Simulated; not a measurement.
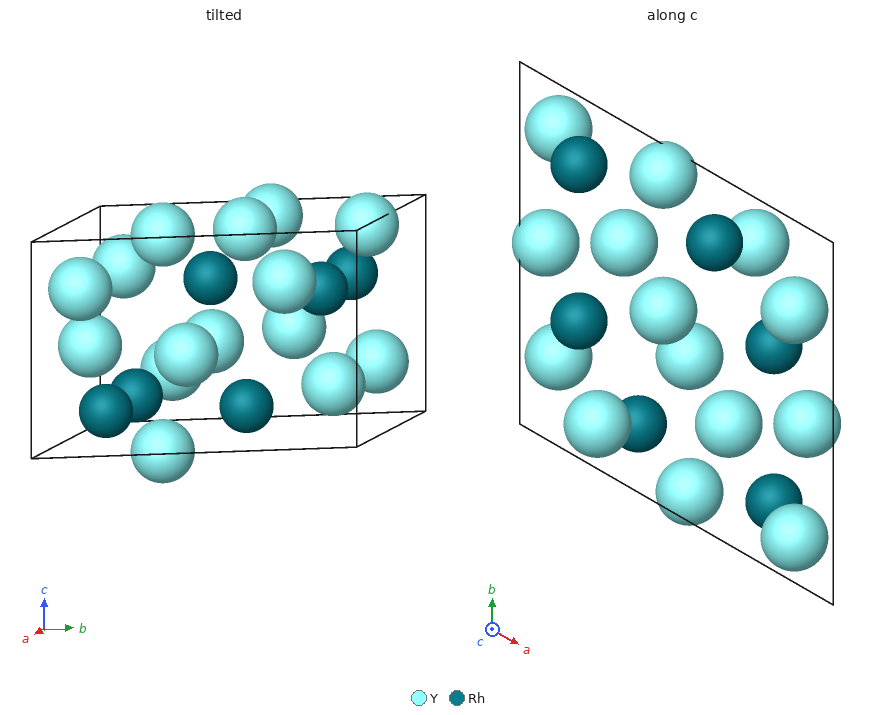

The image is a spheres-only drawing of a crystal, viewed slightly off an axis and along the c axis. The conventional unit cell is drawn as a box.

Lattice: a = 9.814 Å, b = 9.814 Å, c = 6.239 Å, α = 90.00°, β = 90.00°, γ = 120.00°.

Question: Find the formula by counting the atoms in the cell.

Answer: Y$_{7}$Rh$_{3}$. The cell holds 14 Y, 6 Rh, counting shared atoms by their share.

Question: Which space group does it belong to?

Answer: P6_3mc (No. 186), with Y on 2b, Y on 6c, Y on 6c and Rh on 6c.

The structure was taken from a structure listed in the Materials Project. Earlier steps of the study may have refined or changed the cell and positions. It was run through an electronic-structure code as a DFT input.

Run time: the PBE single point behind this (20 atoms in its input) took 8.6 s of wall time on 4 threads of Intel Xeon 6975P-C (Granite Rapids), with a peak memory of 2 GiB. The host was shared, and the program was a development build.
